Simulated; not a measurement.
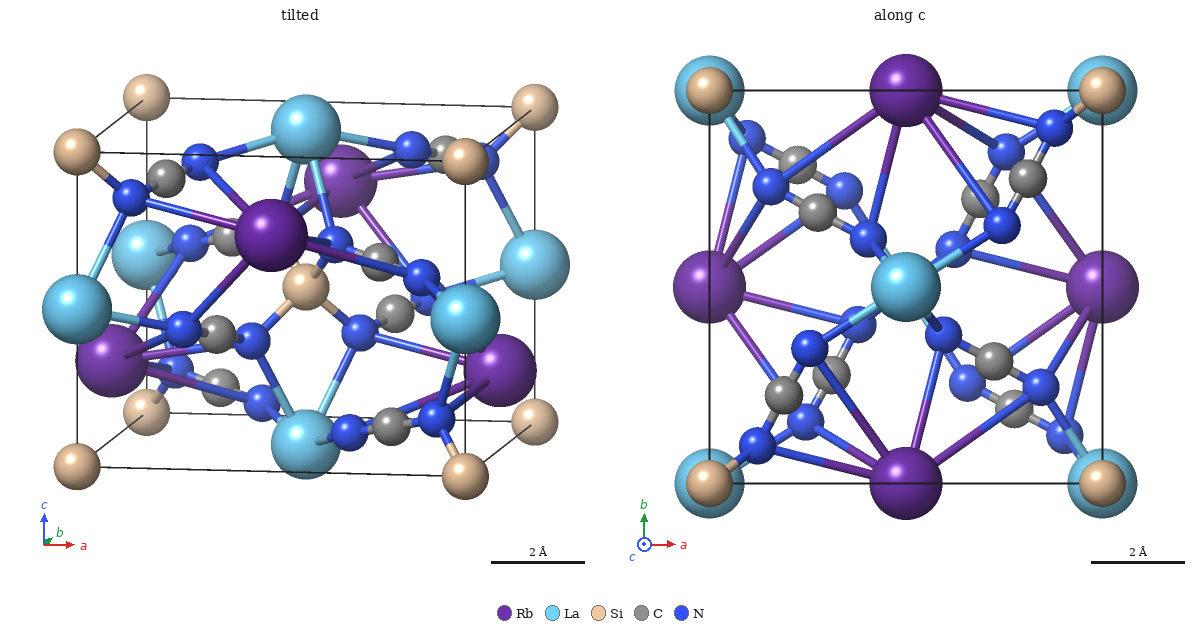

The figure gives a ball-and-stick picture of the atoms, viewed slightly off an axis and along the c axis. The wireframe shows the conventional unit cell.

RbLaSiC$_{4}$N$_{8}$, space group I-4 (No. 82), a = 8.516 Å, b = 8.516 Å, c = 6.865 Å, α = 90.00°, β = 90.00°, γ = 90.00°. Provenance: a structure listed in the Materials Project. Earlier steps of the study may have refined or changed the cell and positions. It was the input of a calculation with the program.

This one geometry was computed with an electronic-structure code (DFT, plane waves, PAW) at five levels of theory: PBE, PBE0, r2SCAN, HSE06 and PBE with spin-orbit coupling. It was relaxed beforehand with r2SCAN.

Which level gives the highest pressure at this volume, and what does that say about its equilibrium volume?

Answer. Highest: PBE (2.7 GPa) and PBE with spin-orbit coupling (2.7 GPa), which points to the largest equilibrium volume. Lowest, with the smallest volume: PBE0 (-0.6 GPa) and HSE06 (-0.5 GPa). Levels within 0.5 GPa of each other can't be told apart.

How does the band gap change with the level of theory?

Answer. PBE with spin-orbit coupling: a gap of 4.07 eV, indirect, though the smallest direct gap is only 9 meV larger; PBE: a gap of 4.10 eV, indirect, though the smallest direct gap is only 5 meV larger; r2SCAN: a gap of 4.65 eV, indirect, though the smallest direct gap is only 4 meV larger; HSE06: a gap of 5.63 eV, indirect; PBE0: a gap of 6.38 eV, indirect.

Collect the results in a table.

Answer.
| level | cutoff (eV) | k-mesh of the run's cell | gap (eV) | pressure (GPa) |
| --- | --- | --- | --- | --- |
| PBE | 420 | 6×6×6 | 4.10 | 2.7 |
| PBE0 | 420 | 4×4×4 | 6.38 | -0.6 |
| r2SCAN | 500 | 6×6×6 | 4.65 | 0.0 |
| HSE06 | 420 | 4×4×4 | 5.63 | -0.5 |
| PBE with spin-orbit coupling | 420 | 6×6×6 | 4.07 | 2.7 |

Gaps are taken on the k-mesh, the band path or extra points of each run.

Cost: 5 timed runs behind this (inputs of 15 atoms) took 16 s to 3.4 min of wall time each (median 40 s), on one NVIDIA H100 GPU, with 2 threads of AMD EPYC 7R13 (Zen 3). For example: r2SCAN single point, 16 s; PBE band structure, 31 s; PBE0 single point, 2.6 min; HSE06 single point, 3.4 min. This isn't a like-for-like benchmark. The hosts were shared with other jobs. The program was a development build.
